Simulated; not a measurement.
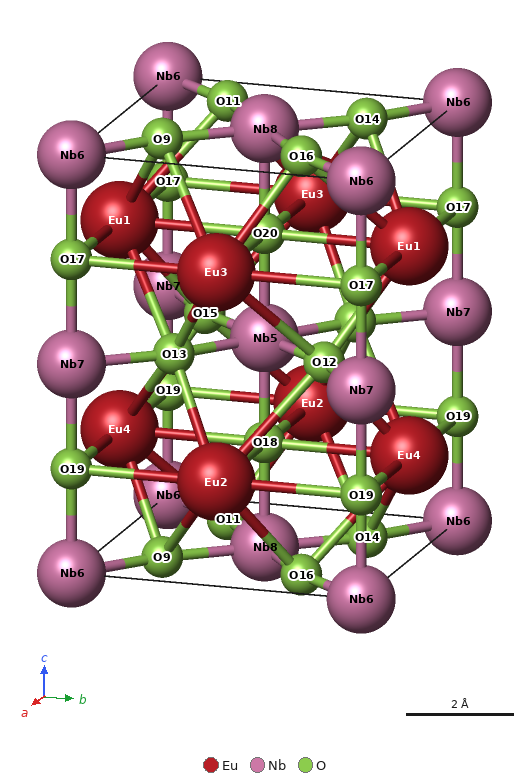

*The structure (ball-and-stick view of the cell of the calculation, seen slightly off an axis; atoms are numbered from 1 in the order of the input). An atom can appear more than once, as a periodic image.*

EuNbO$_{3}$: single-point calculation

The run: single-point calculation of EuNbO$_{3}$ (I4/mcm, 20 atoms in the cell). Method and program: DFT, PBE, plane waves, PAW, Ueff = 6 eV on Eu f.

The structure derives from an entry of the Crystallography Open Database. The run did not end well. Figures and captions count atoms from 1; the log counts them from 0 in places.

Input:
```yaml
crystal:
  lattice:
    - [0.0, 5.7234716828, 0.0]
    - [5.7234716828, 0.0, 0.0]
    - [0.0, 0.0, -8.1489276418]
  atoms:
    - { symbol: Eu, position: [0.5, 0.0, 0.75], spin: 7.51 }
    - { symbol: Eu, position: [0.0, 0.5, 0.25], spin: 7.51 }
    - { symbol: Eu, position: [0.0, 0.5, 0.75], spin: 7.51 }
    - { symbol: Eu, position: [0.5, 0.0, 0.25], spin: 7.51 }
    - { symbol: Nb, position: [0.5, 0.5, 0.5] }
    - { symbol: Nb, position: [0.0, 0.0, 0.0] }
    - { symbol: Nb, position: [0.0, 0.0, 0.5] }
    - { symbol: Nb, position: [0.5, 0.5, 1.0] }
    - { symbol: O, position: [0.7203425592, 0.2203425592, 0.0] }
    - { symbol: O, position: [0.2203425592, 0.7203425592, 0.5] }
    - { symbol: O, position: [0.2203425592, 0.2796574408, 0.0] }
    - { symbol: O, position: [0.7203425592, 0.7796574408, 0.5] }
    - { symbol: O, position: [0.7796574408, 0.2796574408, 0.5] }
    - { symbol: O, position: [0.2796574408, 0.7796574408, 1.0] }
    - { symbol: O, position: [0.2796574408, 0.2203425592, 0.5] }
    - { symbol: O, position: [0.7796574408, 0.7203425592, 0.0] }
    - { symbol: O, position: [0.0, 0.0, 0.75] }
    - { symbol: O, position: [0.5, 0.5, 0.25] }
    - { symbol: O, position: [0.0, 0.0, 0.25] }
    - { symbol: O, position: [0.5, 0.5, 0.75] }
  symmetry: { detect: false }
basis:
  ecutwfc: 420
  precision: f64
kpoints:
  mp_grid: { grid: [4, 4, 4] }
hamiltonian:
  xc: pbe
  hubbard: { sites: [{ species: Eu, l: f, u_eff: 6.0 }] }
scf:
  occupations: { method: gaussian, width: 0.05 }
  lower_state_search: "off"
  eigensolver: { kind: davidson }
output:
  forces: true
  eigenvalues: true
  stress: true
magnetization:
  spin_polarized: true
```

Hardware: 8 threads of Arm Neoverse N1, 24 GiB of memory available, shared host.

Launch command:
```bash
dft run input.yaml --threads 8 --pin off --max-ram 14336MiB --backend cpu --events-out ev --progress --plain --runs-dir out
```

The program's output:
```
Eu: projections on atomic orbitals take those of the free atom [Kr 4d10] 4f7 5s2 5p6 5d0 6s2, of charge +0.00 (hamiltonian.pseudopotentials.projection_atoms); the dataset's partial waves leave at most 1.0e-3 of an orbital's norm unspanned inside its sphere
Nb: projections on atomic orbitals take those of the free atom [Ar 3d10] 4s2 4p6 4d4 5s1, of charge +0.00 (hamiltonian.pseudopotentials.projection_atoms); the dataset's partial waves leave at most 4.9e-6 of an orbital's norm unspanned inside its sphere
O: projections on atomic orbitals take those of the free atom [He] 2s2 2p4, of charge +0.00 (hamiltonian.pseudopotentials.projection_atoms); the dataset's partial waves leave at most 1.9e-8 of an orbital's norm unspanned inside its sphere
Engine: dft, aarch64-unknown-linux-gnu
Pseudopotentials: kind: paw
Pseudopotential: Eu, paw, valence charge 17, recommended cutoff 420 eV (normal), Eu.paw
Pseudopotential: Nb, paw, valence charge 13, recommended cutoff 420 eV (normal), Nb.paw
Pseudopotential: O, paw, valence charge 6, recommended cutoff 420 eV (normal), O.paw
Functional definition: PBE
  parameter kappa = 0.804
  parameter beta = 0.06672455060314922
  exchange = pbe_x(kappa = kappa, mu = beta*pi^2/3)
  correlation = pbe_c(beta = beta)
davidson cushion auto → off  (block headroom 22 ≥ Hubbard manifold empty extent 16; pin scf.eigensolver.cushion to override)
Crystal: 20 atoms, lattice volume = 266.944 Å³
Basis set: ecut = 420 eV, 5247 PW (Γ), exchange–correlation on 80×80×120 points (8 copies of the dense FFT grid, shifted against one another)
Bands: 134, of which v1, the nominal top of the filled ones, is band 96 counted from 1 (95 counted from 0)
Symmetry: 1 space group operations
k-points: 36 of 64 (time reversal used)
Non-local potential: Eu, projectors of the file, l = 0: 3, l = 1: 2, l = 2: 2, l = 3: 3
Non-local potential: Nb, projectors of the file, l = 0: 3, l = 1: 2, l = 2: 2, l = 3: 1
Non-local potential: O, projectors of the file, l = 0: 2, l = 1: 2, l = 2: 1
PAW form: soft (Blöchl's): semilocal exchange-correlation on the pseudo side does not see the compensation charge
PAW one-centre angular grid: Eu, 590 points (default); XC on 64 Gauss nodes
PAW one-centre angular grid: Nb, 590 points (default); XC on 64 Gauss nodes
PAW one-centre angular grid: O, 110 points (default); XC on 64 Gauss nodes
Initial density: superposition of atomic densities (chi_scale 0.1, normalization cell, long waves kept (reshape's long-wave potential 0.01 eV rms))
Starting moments: Σ|m| = 30.04 μB on 4 of 20 sites
Initial wavefunctions: pseudopotential atomic-orbital guess
Functional: x = pbe(κ = 0.804, μ = 0.2195149727645171), c = pbe(β = 0.06672455060314922)
iter 1 solved again at ethr=1.02e-2 eV; its pass at ethr=1.00e-1 eV (dr2=1.96e1 eV) is discarded
SCF iter   1: F=—  HF=-60102.857213 eV  |F-HF|=—  |Δ(HF+E_count)|=         —  Δρ=2.37e-1 (↑2.37e-1 ↓1.86e-1)  dr2=1.94e1  dr2_m=1.06e2  M=28.456 μB ∫|m|=29.179 μB  β_m=1.00  ethr=1.02e-2  ⟨swp⟩=3.1  Hψ=44458  notcnv=0
preconditioner: auto → Kerker (q_TF=auto, 2.582 Å⁻¹)  [metal: Δε(μ)=0.027 eV  Ē_g=13.644 eV  σ=0.050 eV  W_gap=0.27  n_scr=90 (ndim 8)  ℏωp=28.0 eV  f_vac=0.000  D(μ)=7.06/eV (n_scr^D=36)]
spin=Collinear: Kerker preconditioning applied to the charge; magnetization (m = ρ↑ − ρ↓) channel mixes plain (no charge-response kernel on spin).
SCF iter   2: F=—  HF=-60077.811839 eV  |F-HF|=—  |Δ(HF+E_count)|=    2.50e1  Δρ=4.55e-2 (↑4.55e-2 ↓2.68e-2)  dr2=6.28e0  dr2_m=1.85e0  M=28.110 μB ∫|m|=28.506 μB  β_m=1.00  ethr=1.01e-2  ⟨swp⟩=5.9  Hψ=24897  notcnv=0  defer=8
SCF iter   3: F=—  HF=-60087.484272 eV  |F-HF|=—  |Δ(HF+E_count)|=    9.67e0  Δρ=1.54e-2 (↑1.54e-2 ↓1.40e-2)  dr2=1.83e0  dr2_m=3.96e-2  M=27.943 μB ∫|m|=28.396 μB  β_m=1.00  ethr=3.27e-3  ⟨swp⟩=5.8  Hψ=23000  notcnv=0  defer=17
SCF iter   4: F=—  HF=-60097.664354 eV  |F-HF|=—  |Δ(HF+E_count)|=    1.02e1  Δρ=5.75e-3 (↑4.41e-3 ↓5.75e-3)  dr2=2.74e-1  dr2_m=2.24e-2  M=27.915 μB ∫|m|=28.398 μB  β_m=0.30  ethr=9.53e-4  ⟨swp⟩=6.5  Hψ=24332  notcnv=0  defer=72
SCF iter   5: F=—  HF=-60103.908829 eV  |F-HF|=—  |Δ(HF+E_count)|=    6.24e0  Δρ=5.73e-3 (↑4.48e-3 ↓5.73e-3)  dr2=7.71e-2  dr2_m=3.75e-2  M=27.926 μB ∫|m|=28.402 μB  β_m=0.30  ethr=1.43e-4  ⟨swp⟩=7.2  Hψ=27819  notcnv=0  defer=82
Mixer restart at iter 5: flushing history
spin-set hold released at iteration 5 (site moments contracting): the magnetisation degrees of freedom join the quasi-Newton model from the next iteration; the mixer history was flushed
SCF iter   6: F=—  HF=-60106.487327 eV  |F-HF|=—  |Δ(HF+E_count)|=    2.58e0  Δρ=5.63e-3 (↑3.77e-3 ↓5.63e-3)  dr2=5.67e-2  dr2_m=3.82e-2  M=27.920 μB ∫|m|=28.398 μB  β_m=0.64  ethr=4.01e-5  ⟨swp⟩=5.6  Hψ=22870  notcnv=0  defer=26
SCF iter   7: F=—  HF=-60109.404690 eV  |F-HF|=—  |Δ(HF+E_count)|=    2.92e0  Δρ=3.29e-3 (↑3.29e-3 ↓1.65e-3)  dr2=1.67e-2  dr2_m=1.37e-2  M=27.891 μB ∫|m|=28.400 μB  β_m=0.70  ethr=2.96e-5  ⟨swp⟩=7.1  Hψ=30933  notcnv=0  defer=25
SCF iter   8: F=—  HF=-60109.406199 eV  |F-HF|=—  |Δ(HF+E_count)|=   1.51e-3  Δρ=8.66e-4 (↑4.74e-4 ↓8.66e-4)  dr2=4.63e-3  dr2_m=5.32e-4  M=27.894 μB ∫|m|=28.416 μB  β_m=0.71  ethr=8.69e-6  ⟨swp⟩=5.8  Hψ=23015  notcnv=0  defer=15
```

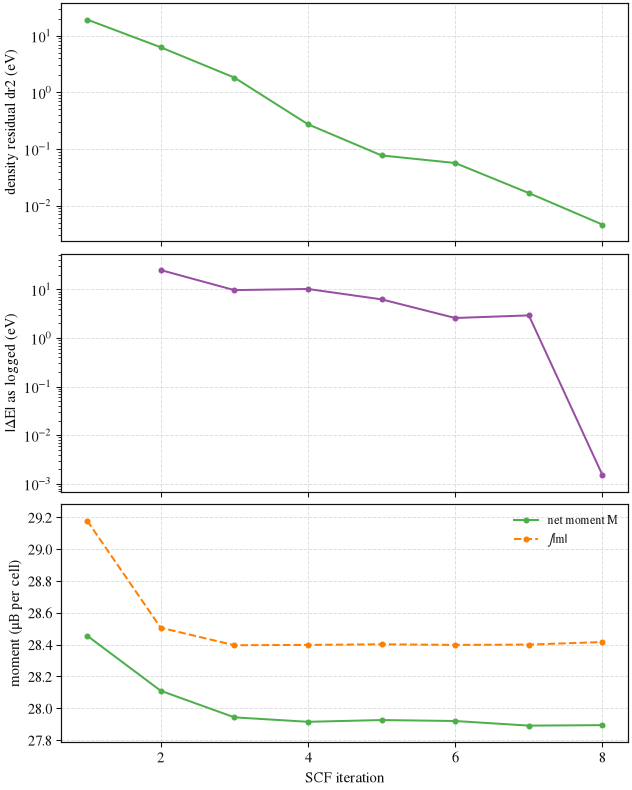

*Convergence of the self-consistent field: density residual dr2, size of the energy change and magnetic moment against the SCF iteration.*

The run ended after 8 iterations. The net moment goes from 28.5 to 27.9 μB per cell.

```
Error: SIGTERM received: cancelled by the caller after 8 completed SCF iterations
```

What the run reported:

| quantity | value |
| --- | --- |
| outcome | stopped at the time limit |
| space group (tolerance 0.01 Å) | I4/mcm (140) |
| wall time | 2 min (CPU time 15 min) |
| peak memory | 3.1 GiB |

What went wrong:

Settings chosen away from the usual ones: crystal.symmetry set to {"detect": false}; scf.eigensolver.kind set to davidson; basis.precision set to f64. The run was cut off by its time limit, so the output is incomplete.
